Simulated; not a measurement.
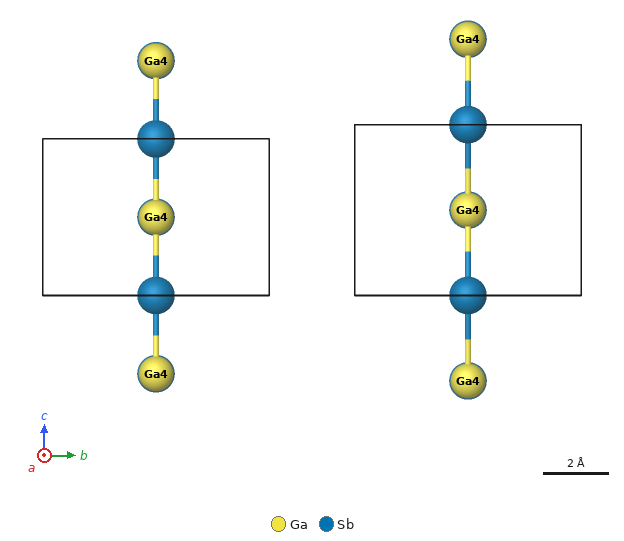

Two geometries of a wire of composition GaSb, drawn at one scale. One is the start of a relaxation, the other its converged end. A ball-and-stick model of the cell of the calculation, with the vacuum cut short, seen along the a axis.

All numbers below come from DFT PBE, scalar-relativistic, plane waves, PAW. Settings: plane-wave cutoff 420 eV; k-point mesh 1 × 1 × 13; occupations gaussian; smearing width 0.05 eV; collinear spin; cell relaxed at fixed a, b, alpha, beta, gamma; force threshold 0.01 eV/Å; at most 45 steps.

### Which one is relaxed?

The right one is the relaxed one. Case: ladder chain of atoms. The largest moves relative to the structure's centre, 0.28 Å, are those of Sb atoms. Largest moves by element: Sb 0.28 Å, Ga 0.16 Å. Along the periodic axis the drawn cell goes c 4.843 → 5.286 Å (+9.1 %). Some distances before and after: Ga–Sb 2.422 → 2.680 Å, Ga–Sb 2.543 → 2.661 Å. Bond angles that change, for instance: Sb–Ga–Sb 180.0° → 160.8°, Ga–Sb–Ga 180.0° → 160.8°, Sb–Ga–Sb 90.0° → 99.6°. The energy falls by 1.096 eV per cell of the calculation in 6 accepted moves (7 points after the start). Largest force component: 1.4 eV/Å at the start, 0.00044 eV/Å at the end. The SCF was repeated once at an unchanged geometry on a basis and grid sized afresh for the cell, which shifted the energy by 2.3 meV per cell of the calculation at most.

Limits of the set-up: the k-point mesh may be coarse for a cell with partly filled bands.

A run of the PBE cell relaxation behind this (4 atoms in its input) needed 58 s (wall time) on 2 threads of AMD EPYC 9R45 (Zen 5). Command: `dft run input.yaml --threads 2 --pin off --max-ram 5120MiB --backend cpu --events-out ev --progress --plain --runs-dir out`. The host was shared, so the time is rough. The program was a development build.
